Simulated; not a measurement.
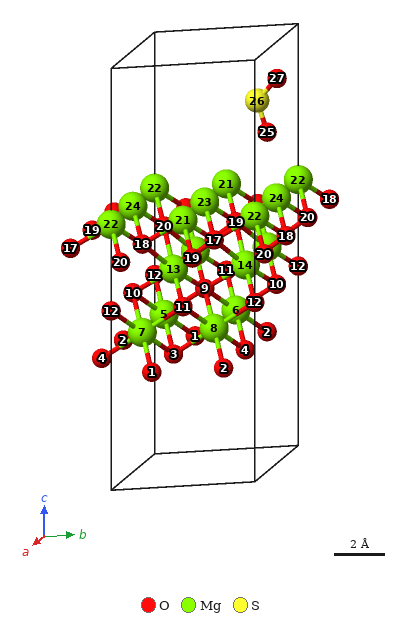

**Figure 1.** The structure as given in the input (ball-and-stick view of the cell of the calculation, with the vacuum cut short, seen slightly off an axis; bonded neighbours outside the cell are drawn too; atoms are numbered from 1 in the order of the input). An atom can appear more than once, as a periodic image.

**Mg12SO14: geometry relaxation (part 1 of 5)**

Mg12SO14 (slab, 27 atoms in the cell), computed with DFT PBE+D3(BJ), scalar-relativistic, plane waves, PAW, no spin polarisation.

The structure derives from an entry of the Crystallography Open Database. The input holds or restrains some coordinates. It belongs to a series of runs on one base structure; here: 1 SO2 a cell, donor, over a hollow Mg-Mg-Mg site. Figures and captions count atoms from 1; the log counts them from 0 in places.

The input:
```yaml
crystal:
  lattice:
    - [5.9506164706, 0.0, 0.0]
    - [-2.9753082353, 5.1533850317, 0.0]
    - [0.0, 0.0, 26.3620225033]
  atoms:
    - { symbol: O, position: [0.1666666667, 0.3333333333, 0.3034668527] }
    - { symbol: O, position: [0.1666666667, 0.8333333333, 0.3034668527] }
    - { symbol: O, position: [0.6666666667, 0.3333333333, 0.3034668527] }
    - { symbol: O, position: [0.6666666667, 0.8333333333, 0.3034668527] }
    - { symbol: Mg, position: [0.3333333333, 0.1666666667, 0.3495431543] }
    - { symbol: Mg, position: [0.3333333333, 0.6666666667, 0.3495431543] }
    - { symbol: Mg, position: [0.8333333333, 0.1666666667, 0.3495431543] }
    - { symbol: Mg, position: [0.8333333333, 0.6666666667, 0.3495431543] }
    - { symbol: O, position: [0.5, 0.5, 0.3956194559] }
    - { symbol: O, position: [0.5, 0.0, 0.3956194559] }
    - { symbol: O, position: [0.0, 0.5, 0.3956194559] }
    - { symbol: O, position: [0.0, 0.0, 0.3956194559] }
    - { symbol: Mg, position: [0.6666666667, 0.3333333333, 0.4380925292] }
    - { symbol: Mg, position: [0.6666666667, 0.8333333333, 0.4380925292] }
    - { symbol: Mg, position: [0.1666666667, 0.3333333333, 0.4380925292] }
    - { symbol: Mg, position: [0.1666666667, 0.8333333333, 0.4380925292] }
    - { symbol: O, position: [0.8333333333, 0.6666666667, 0.4896637459] }
    - { symbol: O, position: [0.8333333333, 0.1666666667, 0.4896637459] }
    - { symbol: O, position: [0.3333333333, 0.6666666667, 0.4896637459] }
    - { symbol: O, position: [0.3333333333, 0.1666666667, 0.4896637459] }
    - { symbol: Mg, position: [0.0, 0.5, 0.5327137762] }
    - { symbol: Mg, position: [0.0, 0.0, 0.5327137762] }
    - { symbol: Mg, position: [0.5, 0.5, 0.5327137762] }
    - { symbol: Mg, position: [0.5, 0.0, 0.5327137762] }
    - { symbol: O, position: [0.1666666667, 0.8333333333, 0.6199604964] }
    - { symbol: S, position: [0.1154071332, 0.748476621, 0.6681927593] }
    - { symbol: O, position: [0.2179262002, 0.9181900457, 0.7067785696] }
basis:
  ecutwfc: 420
kpoints:
  mp_grid: { grid: [3, 3, 1] }
hamiltonian:
  xc: pbe
  dispersion: d3bj
scf:
  occupations: { method: gaussian, width: 0.05 }
output:
  forces: true
  eigenvalues: true
  write_density: true
  write_potential: true
  elf: true
  volumetric_format: npy
relax:
  adjacent_minimum: "off"
  f_tol: 0.04
  max_steps: 100
  constraints: [{ sites: [0, 1, 2, 3, 4, 5, 6, 7, 8, 9, 10, 11] }]
efield:
  axis: 3
  dipole_correction: true
  ramp_width: 0.04
```

Run on 4 threads of Arm Neoverse V2, 24 GiB of memory available, shared host.

Launched with:
```bash
dft run input.yaml --threads 4 --pin off --max-ram 10240MiB --backend cpu --events-out ev --progress --plain --runs-dir out
```

Output:
```
Engine: dft, aarch64-unknown-linux-gnu
Pseudopotentials: kind: paw
Pseudopotential: O, paw, valence charge 6, recommended cutoff 420 eV (normal), O.paw
Pseudopotential: Mg, paw, valence charge 10, recommended cutoff 420 eV (normal), Mg.paw
Pseudopotential: S, paw, valence charge 6, recommended cutoff 420 eV (normal), S.paw
Functional definition: PBE
  parameter kappa = 0.804
  parameter beta = 0.06672455060314922
  exchange = pbe_x(kappa = kappa, mu = beta*pi^2/3)
  correlation = pbe_c(beta = beta)
Crystal: 27 atoms, lattice volume = 808.413 Å³
Basis set: ecut = 420 eV, 15761 PW (Γ), exchange–correlation on 80×80×360 points (8 copies of the dense FFT grid, shifted against one another)
Bands: 132, of which v1, the nominal top of the filled ones, is band 105 counted from 1 (104 counted from 0)
Symmetry: 1 space group operations
Space group: P1 (ITA 1), of the structure as read, at distance tolerance 9.3e-5 Å
k-points: 5 of 9 (time reversal used)
Non-local potential: O, projectors of the file, l = 0: 2, l = 1: 2, l = 2: 1
Non-local potential: Mg, projectors of the file, l = 0: 3, l = 1: 2, l = 2: 1
Non-local potential: S, projectors of the file, l = 0: 2, l = 1: 2, l = 2: 2
PAW form: soft (Blöchl's): semilocal exchange-correlation on the pseudo side does not see the compensation charge
PAW one-centre angular grid: O, 110 points (default); XC on 64 Gauss nodes
PAW one-centre angular grid: Mg, 110 points (default); XC on 64 Gauss nodes
PAW one-centre angular grid: S, 110 points (default); XC on 64 Gauss nodes
Initial density: superposition of atomic densities (neutral atoms: chi_scale 0, normalization atom), corrected by the library's trained network
Initial wavefunctions: pseudopotential atomic-orbital guess
Functional: x = pbe(κ = 0.804, μ = 0.2195149727645171), c = pbe(β = 0.06672455060314922)
SCF iter   1: F=—  HF=-31948.958325 eV  |F-HF|=—  |Δ(HF+E_count)|=         —  Δρ=2.09e-2  dr2=4.59e1  ethr=1.77e-3  p=0.531 e·Å  D=1.19e-1 V/Å  ΔV_dip=-3.13 eV  dr2_dipole=2.04e1  V_vac-E_F(+/−)=6.46/9.59 eV  ⟨swp⟩=9.8  Hψ=3561  notcnv=0  defer=83
efield: sawtooth ramp at fractional position 0.9851 (placed from the atoms, in the widest stretch of the axis that holds none; the zero of the levels goes with the place), width 0.0400; the density the first Hamiltonian is built on has a dipole p = 0.531 e·Å; the dipole correction subtracts the counter field D = 1.19e-1 V/Å, which shifts the + side's vacuum level by -3.13 eV against the − side's; the planar-averaged density in the ramp window peaks in size at 2.1e-5 e/Å³
preconditioner: auto → LDOS  [insulator: Δε(μ)=0.258 eV  Ē_g=13.160 eV  σ=0.050 eV  W_gap=0.83  n_scr=138 (ndim 8)  ℏωp=13.8 eV  f_vac=0.592  D(μ)=9.42/eV (n_scr^D=54)  ε∞_Penn≈2.1  β→1.0]
SCF iter   2: F=—  HF=-32206.238801 eV  |F-HF|=—  |Δ(HF+E_count)|=    2.57e2  Δρ=2.66e-1  dr2=1.43e4  ethr=1.77e-3  p=3.802 e·Å  D=8.51e-1 V/Å  ΔV_dip=-22.43 eV  dr2_dipole=1.37e4  V_vac-E_F(+/−)=-5.03/17.41 eV  ⟨swp⟩=13.8  Hψ=3077  notcnv=0  defer=108  recentre
SCF iter   3: F=—  HF=-31948.104520 eV  |F-HF|=—  |Δ(HF+E_count)|=    2.58e2  Δρ=1.57e-2  dr2=3.16e1  ethr=1.77e-3  p=0.595 e·Å  D=1.33e-1 V/Å  ΔV_dip=-3.51 eV  dr2_dipole=1.46e1  V_vac-E_F(+/−)=6.13/9.64 eV  ⟨swp⟩=6.0  Hψ=2235  notcnv=0  defer=102
SCF iter   4: F=—  HF=-31947.502258 eV  |F-HF|=—  |Δ(HF+E_count)|=   6.02e-1  Δρ=8.29e-3  dr2=1.02e1  ethr=1.77e-3  p=0.562 e·Å  D=1.26e-1 V/Å  ΔV_dip=-3.32 eV  dr2_dipole=5.60e0  V_vac-E_F(+/−)=6.44/9.77 eV  ⟨swp⟩=1.0  Hψ=760  notcnv=0  defer=106
SCF iter   5: F=—  HF=-31947.213066 eV  |F-HF|=—  |Δ(HF+E_count)|=   2.89e-1  Δρ=3.37e-3  dr2=4.75e-1  ethr=1.77e-3  p=0.489 e·Å  D=1.10e-1 V/Å  ΔV_dip=-2.89 eV  dr2_dipole=1.03e-1  V_vac-E_F(+/−)=7.10/10.00 eV  ⟨swp⟩=2.2  Hψ=859  notcnv=0  defer=106
SCF iter   6: F=—  HF=-31947.281970 eV  |F-HF|=—  |Δ(HF+E_count)|=   6.89e-2  Δρ=9.71e-3  dr2=9.37e0  ethr=2.26e-4  p=0.495 e·Å  D=1.11e-1 V/Å  ΔV_dip=-2.92 eV  dr2_dipole=5.33e0  V_vac-E_F(+/−)=7.03/9.96 eV  ⟨swp⟩=3.2  Hψ=1041  notcnv=0  defer=103  recentre
SCF iter   7: F=—  HF=-31947.691311 eV  |F-HF|=—  |Δ(HF+E_count)|=   4.09e-1  Δρ=2.43e-2  dr2=4.16e1  ethr=2.26e-4  p=0.560 e·Å  D=1.25e-1 V/Å  ΔV_dip=-3.31 eV  dr2_dipole=1.75e1  V_vac-E_F(+/−)=6.79/10.11 eV  ⟨swp⟩=3.2  Hψ=758  notcnv=0  defer=103
SCF iter   8: F=—  HF=-31947.228565 eV  |F-HF|=—  |Δ(HF+E_count)|=   4.63e-1  Δρ=9.50e-3  dr2=5.90e0  ethr=2.26e-4  p=0.543 e·Å  D=1.22e-1 V/Å  ΔV_dip=-3.20 eV  dr2_dipole=1.03e0  V_vac-E_F(+/−)=6.83/10.05 eV  ⟨swp⟩=5.0  Hψ=817  notcnv=0  defer=99
SCF iter   9: F=—  HF=-31947.162082 eV  |F-HF|=—  |Δ(HF+E_count)|=   6.65e-2  Δρ=4.81e-3  dr2=1.44e0  ethr=2.26e-4  p=0.565 e·Å  D=1.26e-1 V/Å  ΔV_dip=-3.33 eV  dr2_dipole=7.74e-2  V_vac-E_F(+/−)=6.71/10.06 eV  ⟨swp⟩=2.0  Hψ=759  notcnv=0  defer=104
SCF iter  10: F=—  HF=-31947.293156 eV  |F-HF|=—  |Δ(HF+E_count)|=   1.31e-1  Δρ=1.01e-2  dr2=9.71e0  ethr=2.26e-4  p=0.576 e·Å  D=1.29e-1 V/Å  ΔV_dip=-3.40 eV  dr2_dipole=5.24e0  V_vac-E_F(+/−)=6.58/10.00 eV  ⟨swp⟩=2.2  Hψ=701  notcnv=0  defer=104  recentre
SCF iter  11: F=—  HF=-31947.120797 eV  |F-HF|=—  |Δ(HF+E_count)|=   1.72e-1  Δρ=5.94e-3  dr2=2.52e0  ethr=2.26e-4  p=0.664 e·Å  D=1.49e-1 V/Å  ΔV_dip=-3.92 eV  dr2_dipole=5.02e-1  V_vac-E_F(+/−)=6.15/10.08 eV  ⟨swp⟩=2.0  Hψ=873  notcnv=0  defer=109
SCF iter  12: F=—  HF=-31947.073508 eV  |F-HF|=—  |Δ(HF+E_count)|=   4.73e-2  Δρ=2.88e-3  dr2=6.16e-1  ethr=2.26e-4  p=0.819 e·Å  D=1.83e-1 V/Å  ΔV_dip=-4.83 eV  dr2_dipole=2.98e-1  V_vac-E_F(+/−)=5.21/10.05 eV  ⟨swp⟩=2.2  Hψ=749  notcnv=0  defer=109
SCF iter  13: F=—  HF=-31947.060210 eV  |F-HF|=—  |Δ(HF+E_count)|=   1.33e-2  Δρ=2.11e-3  dr2=2.89e-1  ethr=2.26e-4  p=0.923 e·Å  D=2.07e-1 V/Å  ΔV_dip=-5.45 eV  dr2_dipole=1.15e-1  V_vac-E_F(+/−)=4.63/10.07 eV  ⟨swp⟩=2.6  Hψ=792  notcnv=0  defer=104
SCF iter  14: F=—  HF=-31947.059958 eV  |F-HF|=—  |Δ(HF+E_count)|=   2.52e-4  Δρ=1.15e-3  dr2=8.32e-2  ethr=1.38e-4  p=0.938 e·Å  D=2.10e-1 V/Å  ΔV_dip=-5.53 eV  dr2_dipole=2.54e-2  V_vac-E_F(+/−)=4.54/10.07 eV  ⟨swp⟩=1.6  Hψ=679  notcnv=0  defer=104
SCF iter  15: F=—  HF=-31947.060907 eV  |F-HF|=—  |Δ(HF+E_count)|=   9.50e-4  Δρ=1.01e-3  dr2=5.06e-2  ethr=3.96e-5  p=0.952 e·Å  D=2.13e-1 V/Å  ΔV_dip=-5.62 eV  dr2_dipole=7.29e-3  V_vac-E_F(+/−)=4.45/10.07 eV  ⟨swp⟩=1.8  Hψ=657  notcnv=0  defer=104
SCF iter  16: F=—  HF=-31947.059605 eV  |F-HF|=—  |Δ(HF+E_count)|=   1.30e-3  Δρ=5.34e-4  dr2=1.80e-2  ethr=2.41e-5  p=0.968 e·Å  D=2.17e-1 V/Å  ΔV_dip=-5.71 eV  dr2_dipole=8.88e-3  V_vac-E_F(+/−)=4.36/10.08 eV  ⟨swp⟩=1.8  Hψ=637  notcnv=0  defer=104
SCF iter  17: F=—  HF=-31947.060074 eV  |F-HF|=—  |Δ(HF+E_count)|=   4.69e-4  Δρ=4.41e-4  dr2=1.36e-2  ethr=8.59e-6  p=0.965 e·Å  D=2.16e-1 V/Å  ΔV_dip=-5.69 eV  dr2_dipole=6.07e-3  V_vac-E_F(+/−)=4.38/10.07 eV  ⟨swp⟩=1.4  Hψ=619  notcnv=0  defer=104
SCF iter  18: F=—  HF=-31947.060048 eV  |F-HF|=—  |Δ(HF+E_count)|=   2.60e-5  Δρ=1.75e-4  dr2=1.22e-3  ethr=6.47e-6  p=0.966 e·Å  D=2.16e-1 V/Å  ΔV_dip=-5.70 eV  dr2_dipole=4.27e-4  V_vac-E_F(+/−)=4.37/10.07 eV  ⟨swp⟩=1.4  Hψ=563  notcnv=0  defer=104
SCF iter  19: F=—  HF=-31947.060033 eV  |F-HF|=—  |Δ(HF+E_count)|=   1.47e-5  Δρ=6.05e-5  dr2=4.64e-5  ethr=5.80e-7  p=0.966 e·Å  D=2.16e-1 V/Å  ΔV_dip=-5.70 eV  dr2_dipole=2.03e-7  V_vac-E_F(+/−)=4.37/10.07 eV  ⟨swp⟩=2.0  Hψ=741  notcnv=0  defer=104
SCF iter  20: F=-31947.060033 eV  HF=-31947.060036 eV  |F-HF|=2.43e-6  |Δ(HF+E_count)|=   2.67e-6  Δρ=3.14e-5  dr2=1.80e-5  ethr=1.90e-8  p=0.965 e·Å  D=2.16e-1 V/Å  ΔV_dip=-5.70 eV  dr2_dipole=9.89e-7  V_vac-E_F(+/−)=4.38/10.07 eV  ⟨swp⟩=30.6  Hψ=8800  notcnv=0
SCF 1 converged in 20 iterations: F = -31947.060033 eV  dr2 = 1.80e-5
  greatest PAW one-centre occupation: 1.000 electrons in one spin orbital (limit 2), on the Mg atom at site 15 (counted from 0), in its partial waves of l = 0
relax step   1: F+E_penalty+E_count = -31947.06003320 eV  Δ(F+E_penalty+E_count) = +0.000e0 eV  max|allowed force component| = 1.044e1 eV/Å  Δτ_max = 0.0000 Å  (20 SCF iters, dr2 threshold 4.00e-5 eV, accepted)
Initial density: handed on by an earlier stage of this run
Initial wavefunctions: those handed on with the density
SCF iter   1: F=—  HF=-31948.313851 eV  |F-HF|=—  |Δ(HF+E_count)|=         —  Δρ=1.73e-2  dr2=1.14e1  ethr=3.10e-3  p=0.965 e·Å  D=2.16e-1 V/Å  ΔV_dip=-5.70 eV  dr2_dipole=6.00e0  V_vac-E_F(+/−)=4.41/10.11 eV  ⟨swp⟩=5.2  Hψ=1573  notcnv=0  defer=83
efield: sawtooth ramp at fractional position 0.9851 (handed on by an earlier solve), width 0.0400; the density the first Hamiltonian is built on has a dipole p = 0.965 e·Å; the dipole correction subtracts the counter field D = 2.16e-1 V/Å, which shifts the + side's vacuum level by -5.70 eV against the − side's; the planar-averaged density in the ramp window peaks in size at 2.1e-6 e/Å³
preconditioner: auto → LDOS  [metal: Δε(μ)=0.002 eV  Ē_g=12.246 eV  σ=0.050 eV  W_gap=0.03  n_scr=138 (ndim 8)  ℏωp=13.7 eV  f_vac=0.593  D(μ)=30.98/eV (n_scr^D=268)  β→1.0]
SCF iter   2: F=—  HF=-31948.085443 eV  |F-HF|=—  |Δ(HF+E_count)|=   2.28e-1  Δρ=8.64e-3  dr2=5.23e0  ethr=3.10e-3  p=0.926 e·Å  D=2.07e-1 V/Å  ΔV_dip=-5.47 eV  dr2_dipole=2.59e0  V_vac-E_F(+/−)=4.65/10.11 eV  ⟨swp⟩=2.0  Hψ=1007  notcnv=0  defer=103
SCF iter   3: F=—  HF=-31948.111784 eV  |F-HF|=—  |Δ(HF+E_count)|=   2.63e-2  Δρ=4.36e-3  dr2=2.85e-1  ethr=2.49e-3  p=0.915 e·Å  D=2.05e-1 V/Å  ΔV_dip=-5.40 eV  dr2_dipole=4.78e-4  V_vac-E_F(+/−)=4.68/10.07 eV  ⟨swp⟩=2.0  Hψ=804  notcnv=0  defer=103
SCF iter   4: F=—  HF=-31948.089032 eV  |F-HF|=—  |Δ(HF+E_count)|=   2.28e-2  Δρ=1.59e-3  dr2=9.20e-2  ethr=1.35e-4  p=0.905 e·Å  D=2.03e-1 V/Å  ΔV_dip=-5.34 eV  dr2_dipole=4.23e-2  V_vac-E_F(+/−)=4.74/10.08 eV  ⟨swp⟩=3.0  Hψ=1271  notcnv=0  defer=105
SCF iter   5: F=—  HF=-31948.092719 eV  |F-HF|=—  |Δ(HF+E_count)|=   3.69e-3  Δρ=6.47e-4  dr2=1.74e-2  ethr=4.38e-5  p=0.900 e·Å  D=2.02e-1 V/Å  ΔV_dip=-5.31 eV  dr2_dipole=7.60e-3  V_vac-E_F(+/−)=4.76/10.07 eV  ⟨swp⟩=1.6  Hψ=569  notcnv=0  defer=105
SCF iter   6: F=—  HF=-31948.094389 eV  |F-HF|=—  |Δ(HF+E_count)|=   1.67e-3  Δρ=2.72e-4  dr2=1.09e-3  ethr=8.30e-6  p=0.898 e·Å  D=2.01e-1 V/Å  ΔV_dip=-5.30 eV  dr2_dipole=7.96e-7  V_vac-E_F(+/−)=4.77/10.07 eV  ⟨swp⟩=2.0  Hψ=763  notcnv=0  defer=105
SCF iter   7: F=—  HF=-31948.094279 eV  |F-HF|=—  |Δ(HF+E_count)|=   1.10e-4  Δρ=1.40e-4  dr2=1.77e-4  ethr=5.17e-7  p=0.898 e·Å  D=2.01e-1 V/Å  ΔV_dip=-5.30 eV  dr2_dipole=7.24e-6  V_vac-E_F(+/−)=4.77/10.07 eV  ⟨swp⟩=2.0  Hψ=764  notcnv=0  defer=105
SCF iter   8: F=-31948.094243 eV  HF=-31948.094260 eV  |F-HF|=1.70e-5  |Δ(HF+E_count)|=   1.90e-5  Δρ=9.76e-5  dr2=8.03e-5  ethr=4.76e-8  p=0.898 e·Å  D=2.01e-1 V/Å  ΔV_dip=-5.30 eV  dr2_dipole=3.84e-7  V_vac-E_F(+/−)=4.77/10.07 eV  ⟨swp⟩=27.6  Hψ=7898  notcnv=0
SCF 2 converged in 8 iterations: F = -31948.094243 eV  dr2 = 8.03e-5
[... from here on the iterations of each SCF are left out, up to the last one ...]
relax step   2: F+E_penalty+E_count = -31948.09424289 eV  Δ(F+E_penalty+E_count) = -1.034e0 eV  max|allowed force component| = 6.387e0 eV/Å  Δτ_max = 0.1941 Å  (8 SCF iters, dr2 threshold 1.00e-4 eV, accepted)
[... from here on the SCF iterations and repeated set-up lines of each step are left out, up to the last step ...]
SCF 3 converged in 16 iterations: F = -31948.766179 eV  dr2 = 5.68e-5
relax step   3: F+E_penalty+E_count = -31948.76617883 eV  Δ(F+E_penalty+E_count) = -6.719e-1 eV  max|allowed force component| = 3.167e0 eV/Å  Δτ_max = 0.1940 Å  (16 SCF iters, dr2 threshold 1.00e-4 eV, accepted)
SCF 4 converged in 17 iterations: F = -31949.182082 eV  dr2 = 5.41e-6
relax step   4: F+E_penalty+E_count = -31949.18208233 eV  Δ(F+E_penalty+E_count) = -4.159e-1 eV  max|allowed force component| = 2.044e0 eV/Å  Δτ_max = 0.1945 Å  (17 SCF iters, dr2 threshold 1.00e-4 eV, accepted)
SCF 5 converged in 10 iterations: F = -31949.576972 eV  dr2 = 6.46e-5
relax step   5: F+E_penalty+E_count = -31949.57697164 eV  Δ(F+E_penalty+E_count) = -3.949e-1 eV  max|allowed force component| = 1.469e0 eV/Å  Δτ_max = 0.1946 Å  (10 SCF iters, dr2 threshold 1.00e-4 eV, accepted)
SCF 6 converged in 12 iterations: F = -31949.899023 eV  dr2 = 5.05e-5
relax step   6: F+E_penalty+E_count = -31949.89902269 eV  Δ(F+E_penalty+E_count) = -3.221e-1 eV  max|allowed force component| = 9.034e-1 eV/Å  Δτ_max = 0.1949 Å  (12 SCF iters, dr2 threshold 1.00e-4 eV, accepted)
SCF 7 converged in 12 iterations: F = -31950.048678 eV  dr2 = 3.97e-5
relax step   7: F+E_penalty+E_count = -31950.04867842 eV  Δ(F+E_penalty+E_count) = -1.497e-1 eV  max|allowed force component| = 3.256e-1 eV/Å  Δτ_max = 0.1948 Å  (12 SCF iters, dr2 threshold 1.00e-4 eV, accepted)
SCF 8 converged in 13 iterations: F = -31950.088081 eV  dr2 = 3.27e-6
relax step   8: F+E_penalty+E_count = -31950.08808080 eV  Δ(F+E_penalty+E_count) = -3.940e-2 eV  max|allowed force component| = 1.897e-1 eV/Å  Δτ_max = 0.1605 Å  (13 SCF iters, dr2 threshold 1.38e-5 eV, accepted)
SCF 9 converged in 12 iterations: F = -31950.097778 eV  dr2 = 1.18e-6
```

Cost: the PBE+D3(BJ) relaxation behind this (27 atoms in its input) took 16 min on 4 threads of Arm Neoverse V2. The machine was shared, so the time is rough. The program was a development build.
